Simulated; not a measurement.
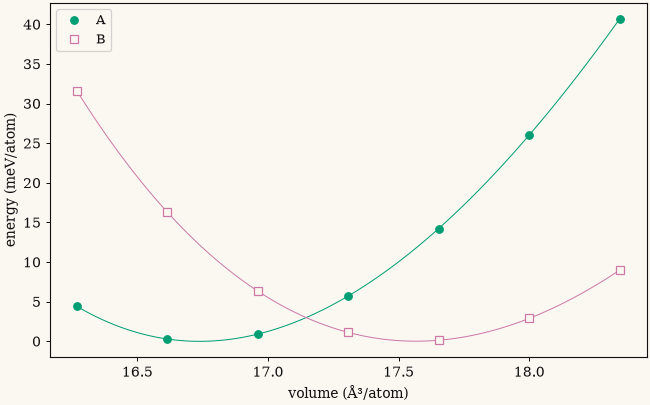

The figure compares two calculations of the energy against volume, each curve from its own zero. The first is for MgAu, space group Pm-3m (No. 221).

The cell holds 2 atoms.

Method: plane-wave DFT, no spin polarisation; energies at scaled volumes of the given cell, shape and fractions fixed, counted from the fit's minimum, third-order Birch-Murnaghan fit. Level: LDA.

- k mesh: 8×8×8
- occupations: Fermi–Dirac
- smearing width: 0.05 eV
- potentials: built-in PAW
- wave cutoff: 420 eV
- density cutoff: 1680 eV

In the second, the level changes from LDA to r2SCAN. The second calculation uses wave cutoff 500.0 eV.

> Which of A and B is the second calculation, and what did the change do?

B. The equilibrium volume rises from 16.74 to 17.57 Å³/atom (+5.0 %) and the bulk modulus falls from 101 to 91 GPa (−10 %).

For both, limits of the calculation: spin-orbit coupling left out, heavy elements.

V0 and the bulk modulus come from third-order Birch–Murnaghan fits.

Cost: 16 timed runs behind this (inputs of 2 atoms) needed 0.64 to 11 s of wall time each (median 1.4 s), on 2 threads of Arm Neoverse V2. The hosts were shared with other jobs. The program was a development build.
